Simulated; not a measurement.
## Al10P11: single-point calculation

System: Al10P11 (slab, 21 atoms in the cell).
Method: DFT PBEsol, scalar-relativistic, plane waves, PAW, no spin polarisation.

The structure derives from an entry of the Crystallography Open Database. It belongs to a series of runs on one base structure; here: (2 1 0) slab cut from the bulk. Figures and captions count atoms from 1; the log counts them from 0 in places.

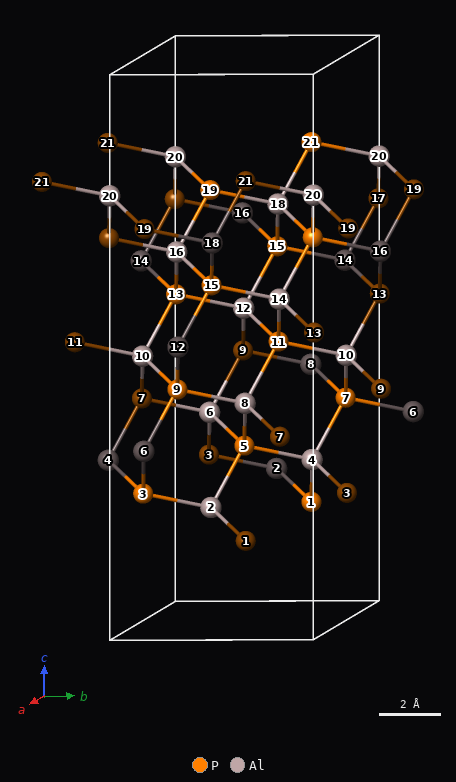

**Figure 1.** The structure (ball-and-stick view of the cell of the calculation, with the vacuum cut short, seen slightly off an axis; neighbours outside the cell are drawn fainter; atoms are numbered from 1 in the order of the input). An atom can appear more than once, as a periodic image.

### Summary

- outcome: converged
- electrons treated: 85
- free energy: −13389.1719 eV
- work function, top face: 5.24 eV
- work function, bottom face: 5.24 eV
- Fermi energy: −0.191 eV
- gap on the k-point mesh: none (metallic)
- work function (upper face): 5.24 eV
- largest force (length of the vector): 1.959 eV/Å
- hardware: 2 threads of Intel Xeon (Granite Rapids), 192 GiB of memory available, shared host
- wall time: 42 s (CPU time 83 s)
- peak memory: 1.5 GiB

### Notes

The program warns: the exchange-correlation potential is rough where the density is thin.

### The input
```yaml
crystal:
  lattice:
    - [5.4703454814, 0.0, 0.0]
    - [-2.7351727407, 6.1160321784, 0.0]
    - [0.0, 0.0, 27.2320643569]
  atoms:
    - { symbol: P, position: [0.1, 0.7, 0.27541063] }
    - { symbol: Al, position: [0.7, 0.4, 0.297869567] }
    - { symbol: P, position: [0.8, 0.1, 0.320328504] }
    - { symbol: Al, position: [0.4, 0.8, 0.342787441] }
    - { symbol: P, position: [0.5, 0.5, 0.365246378] }
    - { symbol: Al, position: [0.1, 0.2, 0.387705315] }
    - { symbol: P, position: [0.2, 0.9, 0.410164252] }
    - { symbol: Al, position: [0.8, 0.6, 0.432623189] }
    - { symbol: P, position: [0.9, 0.3, 0.455082126] }
    - { symbol: Al, position: [0.5, 0.0, 0.477541063] }
    - { symbol: P, position: [0.6, 0.7, 0.5] }
    - { symbol: Al, position: [0.2, 0.4, 0.522458937] }
    - { symbol: P, position: [0.3, 0.1, 0.544917874] }
    - { symbol: Al, position: [0.9, 0.8, 0.567376811] }
    - { symbol: P, position: [0.0, 0.5, 0.589835748] }
    - { symbol: Al, position: [0.6, 0.2, 0.612294685] }
    - { symbol: P, position: [0.7, 0.9, 0.634753622] }
    - { symbol: Al, position: [0.3, 0.6, 0.657212559] }
    - { symbol: P, position: [0.4, 0.3, 0.679671496] }
    - { symbol: Al, position: [0.0, 0.0, 0.702130433] }
    - { symbol: P, position: [0.1, 0.7, 0.72458937] }
basis:
  ecutwfc: 420
kpoints:
  mp_grid: { grid: [6, 5, 1] }
hamiltonian:
  xc: pbesol
scf:
  occupations: { method: gaussian, width: 0.05 }
output:
  forces: true
  stress: true
  eigenvalues: true
  write_density: true
  write_potential: true
  elf: true
  volumetric_format: npy
efield:
  axis: 3
  dipole_correction: true
  ramp_width: 0.04
```

Command:
```bash
dft run input.yaml --threads 2 --pin off --max-ram 5120MiB --backend cpu --events-out ev --progress --plain --runs-dir out
```

### The program's output
```
Engine: dft, x86_64-unknown-linux-gnu
Pseudopotentials: kind: paw
Pseudopotential: P, paw, valence charge 5, recommended cutoff 420 eV (normal), P.paw
Pseudopotential: Al, paw, valence charge 3, recommended cutoff 420 eV (normal), Al.paw
Functional definition: PBEsol
  exchange = pbesol_x
  correlation = pbesol_c
Crystal: 21 atoms, lattice volume = 911.098 Å³
Basis set: ecut = 420 eV, 17807 PW (Γ), exchange–correlation on 80×90×384 points (8 copies of the dense FFT grid, shifted against one another)
Bands: 64, of which v1, the nominal top of the filled ones, is band 43 counted from 1 (42 counted from 0)
Symmetry: 1 space group operations
k-points: 16 of 30 (time reversal used)
Non-local potential: P, projectors of the file, l = 0: 2, l = 1: 2, l = 2: 2
Non-local potential: Al, projectors of the file, l = 0: 2, l = 1: 2, l = 2: 1
PAW form: soft (Blöchl's): semilocal exchange-correlation on the pseudo side does not see the compensation charge
PAW frozen core: P, regenerated for the run's functional, and the local potential with it (the file was generated under x = pbe(κ = 0.804, μ = 0.2195149727645171), c = pbe(β = 0.06672455060314922))
PAW frozen core: Al, regenerated for the run's functional, and the local potential with it (the file was generated under x = pbe(κ = 0.804, μ = 0.2195149727645171), c = pbe(β = 0.06672455060314922))
PAW one-centre angular grid: P, 110 points (default); XC on 64 Gauss nodes
PAW one-centre angular grid: Al, 110 points (default); XC on 64 Gauss nodes
Initial density: superposition of atomic densities (neutral atoms: chi_scale 0, normalization atom), corrected by the library's trained network
Initial wavefunctions: pseudopotential atomic-orbital guess
Functional: x = pbesol(κ = 0.804, μ = 0.12345679012345678), c = pbesol(β = 0.046)
SCF iter   1: F=—  HF=-13389.190590 eV  |F-HF|=—  |Δ(HF+E_count)|=         —  Δρ=2.43e-3  dr2=1.39e-1  ethr=1.77e-3  p=0.000 e·Å  D=5.97e-14 V/Å  ΔV_dip=-0.00 eV  dr2_dipole=1.34e-6  V_vac-E_F(+/−)=5.25/5.24 eV  ⟨swp⟩=8.6  Hψ=5980  notcnv=0  defer=171
efield: sawtooth ramp at fractional position 0.9800 (placed from the atoms, in the widest stretch of the axis that holds none; the zero of the levels goes with the place), width 0.0400; the density the first Hamiltonian is built on has a dipole p = 0.000 e·Å; the dipole correction subtracts the counter field D = 5.97e-14 V/Å, which shifts the + side's vacuum level by -0.00 eV against the − side's; the planar-averaged density in the ramp window peaks in size at 3.5e-6 e/Å³
preconditioner: auto → LDOS  [metal: Δε(μ)=0.020 eV  Ē_g=7.825 eV  σ=0.050 eV  W_gap=0.22  n_scr=84 (ndim 8)  ℏωp=11.3 eV  f_vac=0.444  D(μ)=15.67/eV (n_scr^D=84)  β→1.0]
SCF iter   2: F=—  HF=-13389.178041 eV  |F-HF|=—  |Δ(HF+E_count)|=   1.25e-2  Δρ=1.30e-3  dr2=3.66e-2  ethr=1.64e-4  p=0.000 e·Å  D=2.31e-5 V/Å  ΔV_dip=-0.00 eV  dr2_dipole=2.07e-5  V_vac-E_F(+/−)=5.22/5.22 eV  ⟨swp⟩=2.4  Hψ=1824  notcnv=0  defer=230
SCF iter   3: F=—  HF=-13389.174218 eV  |F-HF|=—  |Δ(HF+E_count)|=   3.82e-3  Δρ=6.48e-4  dr2=1.65e-2  ethr=4.31e-5  p=-0.000 e·Å  D=-8.56e-7 V/Å  ΔV_dip=0.00 eV  dr2_dipole=6.43e-6  V_vac-E_F(+/−)=5.24/5.24 eV  ⟨swp⟩=2.0  Hψ=1302  notcnv=0  defer=230
SCF iter   4: F=—  HF=-13389.172774 eV  |F-HF|=—  |Δ(HF+E_count)|=   1.44e-3  Δρ=3.98e-4  dr2=5.53e-3  ethr=1.94e-5  p=0.000 e·Å  D=6.53e-6 V/Å  ΔV_dip=-0.00 eV  dr2_dipole=2.45e-7  V_vac-E_F(+/−)=5.24/5.24 eV  ⟨swp⟩=2.3  Hψ=1344  notcnv=0  defer=230
SCF iter   5: F=—  HF=-13389.171975 eV  |F-HF|=—  |Δ(HF+E_count)|=   7.98e-4  Δρ=1.93e-4  dr2=1.19e-3  ethr=6.51e-6  p=0.000 e·Å  D=3.49e-6 V/Å  ΔV_dip=-0.00 eV  dr2_dipole=2.28e-8  V_vac-E_F(+/−)=5.24/5.24 eV  ⟨swp⟩=2.1  Hψ=1282  notcnv=0  defer=230
SCF iter   6: F=—  HF=-13389.171803 eV  |F-HF|=—  |Δ(HF+E_count)|=   1.72e-4  Δρ=1.01e-4  dr2=2.80e-4  ethr=1.40e-6  p=0.000 e·Å  D=2.73e-6 V/Å  ΔV_dip=-0.00 eV  dr2_dipole=8.99e-9  V_vac-E_F(+/−)=5.24/5.24 eV  ⟨swp⟩=2.1  Hψ=1369  notcnv=0  defer=230
SCF iter   7: F=—  HF=-13389.171795 eV  |F-HF|=—  |Δ(HF+E_count)|=   8.59e-6  Δρ=6.13e-5  dr2=1.02e-4  ethr=3.29e-7  p=0.000 e·Å  D=3.19e-6 V/Å  ΔV_dip=-0.00 eV  dr2_dipole=6.01e-8  V_vac-E_F(+/−)=5.24/5.24 eV  ⟨swp⟩=2.3  Hψ=1262  notcnv=0  defer=230
SCF iter   8: F=—  HF=-13389.171795 eV  |F-HF|=—  |Δ(HF+E_count)|=   6.40e-7  Δρ=3.62e-5  dr2=3.51e-5  ethr=1.21e-7  p=0.000 e·Å  D=2.74e-6 V/Å  ΔV_dip=-0.00 eV  dr2_dipole=4.97e-9  V_vac-E_F(+/−)=5.24/5.24 eV  ⟨swp⟩=1.1  Hψ=798  notcnv=0  defer=230
SCF iter   9: F=—  HF=-13389.171895 eV  |F-HF|=—  |Δ(HF+E_count)|=   1.00e-4  Δρ=1.47e-5  dr2=6.19e-6  ethr=4.13e-8  p=0.000 e·Å  D=3.07e-6 V/Å  ΔV_dip=-0.00 eV  dr2_dipole=4.66e-10  V_vac-E_F(+/−)=5.24/5.24 eV  ⟨swp⟩=1.5  Hψ=1083  notcnv=0  defer=230
SCF iter  10: F=—  HF=-13389.171895 eV  |F-HF|=—  |Δ(HF+E_count)|=   4.72e-7  Δρ=5.43e-6  dr2=7.42e-7  ethr=7.29e-9  p=0.000 e·Å  D=3.18e-6 V/Å  ΔV_dip=-0.00 eV  dr2_dipole=1.90e-10  V_vac-E_F(+/−)=5.24/5.24 eV  ⟨swp⟩=2.9  Hψ=1357  notcnv=0  defer=230
SCF iter  11: F=—  HF=-13389.171895 eV  |F-HF|=—  |Δ(HF+E_count)|=   7.33e-8  Δρ=2.15e-6  dr2=1.20e-7  ethr=8.73e-10  p=0.000 e·Å  D=3.24e-6 V/Å  ΔV_dip=-0.00 eV  dr2_dipole=2.00e-10  V_vac-E_F(+/−)=5.24/5.24 eV  ⟨swp⟩=2.0  Hψ=1302  notcnv=0  defer=230
SCF iter  12: F=-13389.171895 eV  HF=-13389.171895 eV  |F-HF|=4.87e-9  |Δ(HF+E_count)|=   2.25e-8  Δρ=7.44e-7  dr2=1.30e-8  ethr=1.18e-10  p=0.000 e·Å  D=3.20e-6 V/Å  ΔV_dip=-0.00 eV  dr2_dipole=1.60e-11  V_vac-E_F(+/−)=5.24/5.24 eV  ⟨swp⟩=25.5  Hψ=10806  notcnv=0
SCF 1 converged in 12 iterations: F = -13389.171895 eV  dr2 = 1.30e-8
  greatest PAW one-centre occupation: 0.810 electrons in one spin orbital (limit 2), on the P atom at site 20 (counted from 0), in its partial waves of l = 0
```

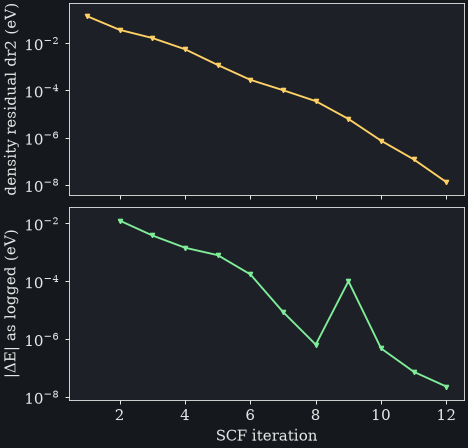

**Figure 2.** Convergence of the self-consistent field: density residual dr2 and size of the energy change against the SCF iteration. The residual falls at every step.

```
WARN: The output density's exchange-correlation potential varies sharply where the density is thin. Do not read a vacuum level from v_tot or v_xc, or from such a field of the output density. On a cell that repeats whose density bears no net charge and no dipole along the vacuum's axis use v_es (v_loc + v_h of the components); under efield.dipole_correction with no amplitude use v_es + v_field, which holds any external_charges[].barrier, or the levels of the report's work_function block, which leave it out; under a non-zero efield.amplitude the vacuum is tilted and has no level; on a cell that repeats and bears such a dipole with no correction it is tilted too, and efield.dipole_correction with no amplitude gives each side of its ramp a level where efield: is served; in a cell that repeats whose density bears a net charge (total_charge, or a fill off its count) it is curved and has none; of a slab under crystal.periodic whose density bears no net charge use v_es, which has a level on each side, short of where the two are joined; of another it falls or rises all the way out and has none; of a slab beside external_charges read slab_vacuum_level instead, which it has where they leave it neutral. The grid or the basis barely resolves most such structure, and the values can differ between equally converged runs; as a rule a tighter scf.convergence.dr2_threshold does not remove it. Where the density itself ripples (under the LDA too) a higher basis.ecutwfc lessens it. The files hold the spikes' plane waves up to the density's cutoff. Files: v_tot_of_output_density and the like, and their columns of v_z.tsv (output.write_potential); v_xc_of_output_density and the like, and their columns of v_comp_z.tsv (output.write_potential_components). Measured: with its Gaussian average of σ = 0.25 Å subtracted twice, the exchange-correlation potential is over 0.1 eV at 55 of the grid points where the equally averaged density (valence and model cores) is under 1e-3 e/Å³, and 0.153 eV at the most among them, at an averaged density of 1.0e-3 e/Å³. The input density's (outcome.potential() and, of a run that writes arrays, v_tot and v_xc) is over 0.1 eV, so measured, at 54 points of its own thin density, 0.153 eV at the most. See output.write_potential in the manual, Limitations
SCF converged after 12 iterations
Free energy (F): -13389.171895 eV
Harris-Foulkes:  -13389.171895 eV  (|F-HF|=4.87e-9)
Internal energy: -13389.152099 eV  (E = F + TS)
E sigma→0 (E₀):  -13389.161997 eV
Entropy (-TS):   -0.019796 eV (-0.943 meV/atom)
Fermi energy:    -0.190581 eV
Dipole field:    D = 0.000006 V/Å  (p = 0.000029 e·Å, saw-weighted, corrected)
Work function:   Φ+ = 5.2408 eV   Φ− = 5.2409 eV
Levels:          The Fermi level and band energies are counted from a zero that moves with the ramp; work functions are not
--- Per-component energies (eV) ---
  E_band       = -415.427496
  E_kinetic    = 986.666097
  E_local      = -24835.063028  (includes V_loc(G=0)·N_el)
  E_nonlocal   = 482.021696
  E_hartree    = 12008.117477
  E_xc         = -1053.570032
  E_vxc        = -943.919218  (∫ρ·V_xc dr)
  E_paw        = -10643.969173  (= ΣΔE_a)
  E_vpaw       = -121.360296  (= ΣTr[D̂ρ^β])
  E_aug_tail   = 0.000010  (compensation charges beyond the density's cutoff)
  E_efield     = 0.000000  (sawtooth field / dipole correction)
  E_vefield    = 0.000000  (∫n·V_field dr)
  E_ewald      = 9665.946408
  E_core_change = 0.698447  (= ΣΔE_core)
  E_smearing   = -0.019796  (= −TS)
  E_closure    = -0.000000  (closes the sum)
  Σ components = -13389.171895   (vs F -13389.171895, Δ=0.00e0)
--- Forces (eV/Å), atoms counted from 1 ---
  atom   1  P     -0.68738033    -0.03602194    -0.25216318
  atom   2  Al     1.38664792     0.71659382     1.18289526
  atom   3  P     -0.00310621    -0.46856406    -0.48253848
  atom   4  Al    -0.27481563    -0.02366939    -0.22270223
  atom   5  P     -0.31679252    -0.27810961    -0.27248657
  atom   6  Al    -0.18487995     0.05424760    -0.14166815
  atom   7  P     -0.09303331    -0.00691939     0.16071912
  atom   8  Al     0.30071494     0.03706265    -0.00519726
  atom   9  P     -0.00490173     0.01068023     0.08035617
  atom  10  Al    -0.06795434     0.04966667    -0.03047567
  atom  11  P     -0.10918987     0.00005272    -0.00016066
  atom  12  Al    -0.06780981    -0.04983642     0.03057302
  atom  13  P     -0.00457250    -0.01052226    -0.08036794
  atom  14  Al     0.30005422    -0.03655866     0.00569000
  atom  15  P     -0.09125270     0.00630994    -0.15947882
  atom  16  Al    -0.18554042    -0.05573574     0.14181698
  atom  17  P     -0.31887950     0.27741103     0.27113287
  atom  18  Al    -0.27460896     0.02699696     0.22379630
  atom  19  P     -0.00539349     0.46537321     0.48239063
  atom  20  Al     1.38720720    -0.71384917    -1.18554463
  atom  21  P     -0.68448406     0.03539174     0.25341210
  max |Σ_I F_I| component: 2.90e-5 eV/Å
--- Stress (GPa, compression-positive) ---
       -1.088361       0.000579       0.000780
        0.000579      -1.113980      -0.200063
        0.000780      -0.200089      -0.241441
  P = ⅓ Tr σ = -0.8146 GPa (-8.146 kbar)
--- Band table (eV; the first three rows and the last of 16) ---
  k-point 0: bands = ["-12.0302", "-11.5595", "-10.9144", "-10.2063", "-10.0228", "-9.9787", "-9.8837", "-9.6912", "-9.6600", "-9.0828", "-9.0705", "-5.8250", "-5.5872", "-5.5531", "-5.4552", "-5.3932", "-5.2937", "-4.8237", "-4.0731", "-4.0566", "-3.8290", "-3.6587", "-3.6132", "-3.4513", "-3.3769", "-3.0026", "-2.9232", "-2.8205", "-2.7615", "-2.7416", "-2.5924", "-2.4230", "-2.1631", "-2.0877", "-1.5421", "-1.5176", "-1.4301", "-1.0637", "-0.9753", "-0.8597", "-0.6530", "-0.5959", "-0.1290", "-0.1012", "0.6647", "1.0426", "1.4589", "2.3298", "2.7329", "2.7480", "3.0094", "3.1877", "3.2657", "3.3032", "3.5590", "3.5969", "3.7968", "3.8429", "3.9474", "4.0265", "4.2792", "4.3457", "4.3541", "4.4490"]
  k-point 1: bands = ["-11.9145", "-11.4519", "-10.8263", "-10.4694", "-10.1762", "-10.1051", "-9.8692", "-9.7110", "-9.6493", "-9.1483", "-9.1258", "-5.7251", "-5.6439", "-5.5058", "-5.4393", "-5.1497", "-5.0903", "-4.8476", "-4.0188", "-3.8236", "-3.7601", "-3.7053", "-3.3858", "-3.2936", "-3.1870", "-3.0640", "-3.0218", "-2.8447", "-2.7355", "-2.6201", "-2.4759", "-2.3545", "-2.2153", "-1.9624", "-1.8118", "-1.6120", "-1.4678", "-1.2528", "-1.0233", "-0.8987", "-0.7405", "-0.6971", "-0.2647", "-0.1311", "0.8128", "1.0595", "1.6566", "2.0230", "2.2892", "2.5218", "2.6582", "2.7905", "2.8794", "3.1710", "3.3869", "3.4440", "3.5624", "3.6724", "3.7279", "3.7695", "3.9549", "4.0659", "4.2233", "4.3339"]
  k-point 2: bands = ["-11.5805", "-11.1688", "-11.0305", "-10.7187", "-10.4814", "-10.1963", "-9.9225", "-9.7353", "-9.6625", "-9.2480", "-9.2164", "-5.8640", "-5.6263", "-5.5523", "-5.2767", "-4.9327", "-4.6263", "-4.2132", "-4.0993", "-3.8512", "-3.6806", "-3.4500", "-3.0583", "-3.0523", "-3.0108", "-2.9600", "-2.7900", "-2.7311", "-2.7191", "-2.6510", "-2.4371", "-2.3632", "-2.2916", "-2.0664", "-1.9780", "-1.8264", "-1.7203", "-1.5334", "-1.0808", "-1.0415", "-0.8629", "-0.7939", "-0.2801", "-0.1507", "0.8034", "1.0223", "1.3045", "1.5144", "2.0281", "2.1733", "2.2742", "2.4631", "2.5949", "2.9245", "2.9838", "3.1106", "3.2891", "3.4697", "3.7174", "3.8554", "3.9542", "4.0212", "4.2312", "4.2877"]
  k-point 15: bands = ["-11.1370", "-10.9215", "-10.7885", "-10.6419", "-10.4637", "-10.3937", "-10.1754", "-9.9904", "-9.8781", "-9.3195", "-9.1813", "-5.9900", "-5.8538", "-5.6113", "-5.4766", "-5.3359", "-5.1373", "-4.8978", "-4.7068", "-4.3550", "-3.9639", "-3.8344", "-3.5418", "-3.2814", "-3.1351", "-2.8279", "-2.6008", "-2.5437", "-2.3248", "-2.1131", "-2.0144", "-1.9353", "-1.8187", "-1.7833", "-1.6478", "-1.5751", "-1.5144", "-1.4363", "-1.0982", "-0.9036", "-0.7534", "-0.6509", "-0.1565", "-0.0863", "0.8006", "0.9450", "2.5986", "2.7730", "2.9500", "3.1137", "3.1770", "3.2729", "3.4511", "3.5856", "3.6344", "3.9204", "3.9855", "4.0476", "4.1605", "4.2154", "4.2784", "4.3745", "4.4535", "4.5569"]
```

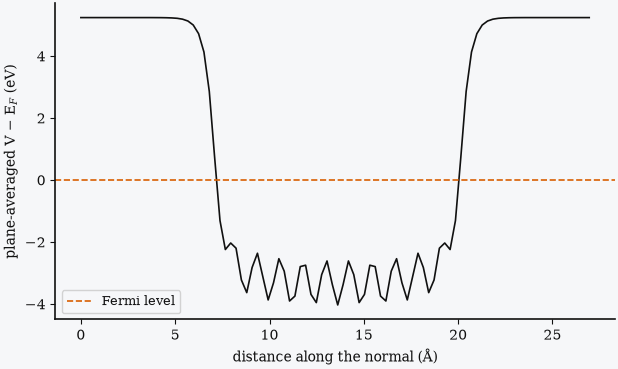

**Figure 3.** Plane average of the electrostatic potential energy of an electron across the cell, from the Fermi level. The vacuum level lies 5.24 eV above the Fermi level.

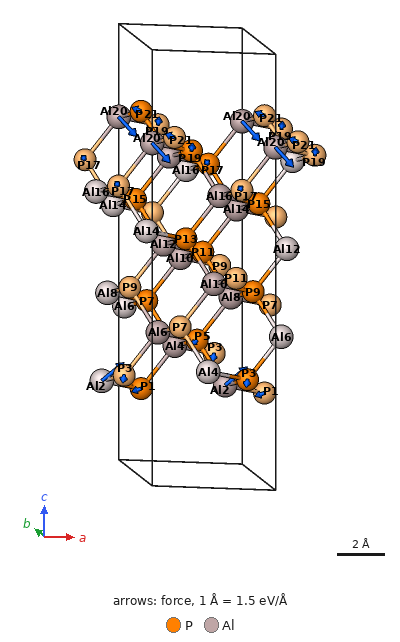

**Figure 4.** Forces on the atoms as blue arrows (ball-and-stick view of the cell of the calculation, with the vacuum cut short, seen slightly off an axis; neighbours outside the cell are drawn fainter; atoms are numbered from 1 in the order of the input); the smallest are left out. The largest act on Al2, Al20 (1.96 eV/Å); P1, P21 (0.73 eV/Å); P3, P19 (0.67 eV/Å). The geometry is not a stationary point of this energy.

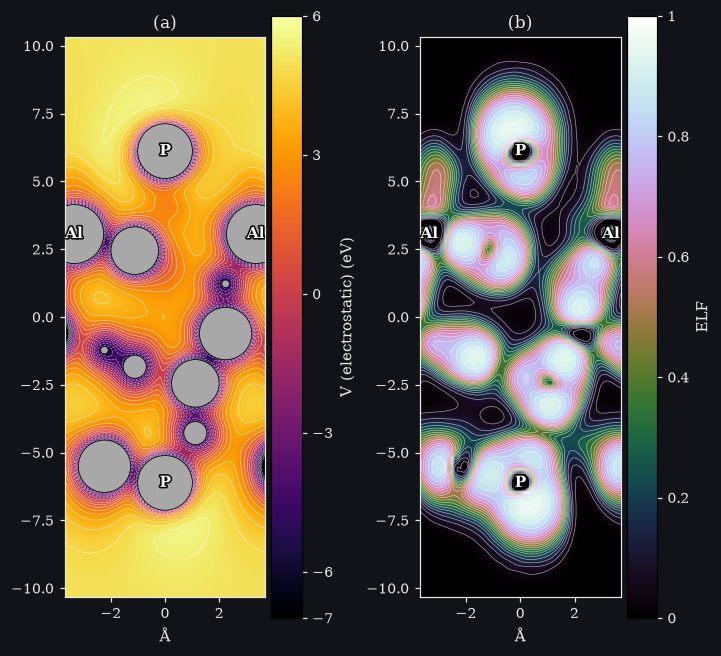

**Figure 5.** (a) electrostatic potential energy of an electron; (b) electron localisation function on the (11̄0) plane of the calculation cell, a cut from vacuum to vacuum. Grey discs, where drawn, cover atomic cores. Core electrons are frozen (PAW), so the fields are smoothed inside the atomic spheres.

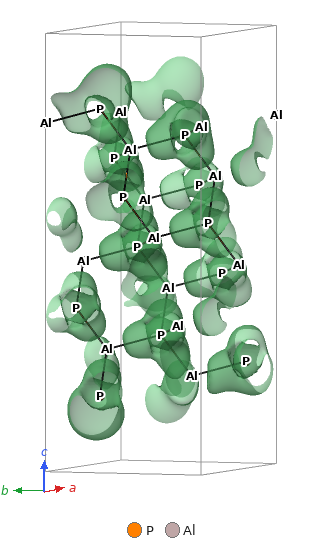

**Figure 6.** Isosurface of the ELF at 0.75 (green), seen at an oblique angle. Core shells and regions of very low density are left out. Sticks mark near contacts. Profiles from the grid: Al–P (2.37 Å): the ELF peaks at about 0.95 between the atoms (localised, shared-pair bonding).
